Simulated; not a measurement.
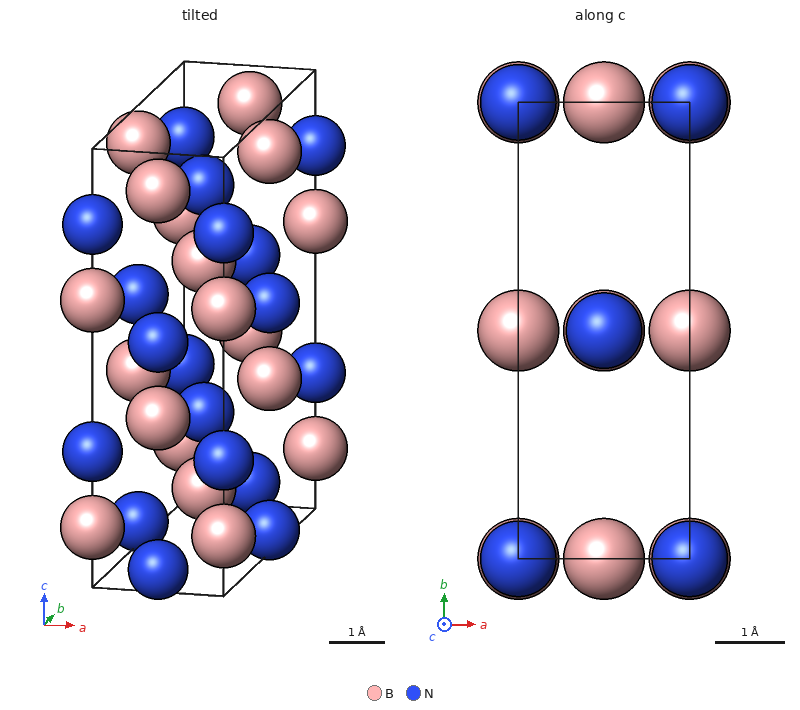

Shown here is a spheres-only view of the crystal, taken slightly off an axis and along the c axis. The lines enclose the conventional unit cell; boundary atoms appear with their images.

BN, space group Cmm2 (No. 35), a = 2.51 Å, b = 6.68 Å, c = 8.38 Å, α = 90.00°, β = 90.00°, γ = 90.00°.

Run with DFT PBE+D3(BJ), scalar-relativistic, plane waves, PAW and these settings: plane waves to 420 eV, k-points about 0.30 Å⁻¹ apart, Gaussian smearing of 0.05 eV, no spin polarisation.

**What is the electronic character?**

An insulator at this level, with a gap of 3.28 eV on the k-mesh (the true edges may lie between mesh points, so the gap can be somewhat smaller).

**Under what pressure is the structure?**

The computed pressure is 23.9 GPa (compressed: it would expand). The stress isn't hydrostatic: its largest component is 67.2 GPa in size.

Source of the structure: a structure listed in the Materials Project. The crystal was then opened or pressed together across a cut. A calculation with the program used it as input.

At this level of theory the cell isn't at rest (compressed, at 24 GPa and forces up to 22.7 eV/Å), so its distances can differ from those at equilibrium, the more so the softer the solid.

Run time: the PBE+D3(BJ) single point behind this (8 atoms in its input) took 3 s of wall time on 2 threads of Intel Xeon 6975P-C (Granite Rapids), with a peak memory of 0.4 GiB. Launch command: `dft run input.yaml --threads 2 --pin off --max-ram 5120MiB --backend cpu --events-out ev --progress --plain --runs-dir out`. The host was shared, so the time is rough. The program was a development build.
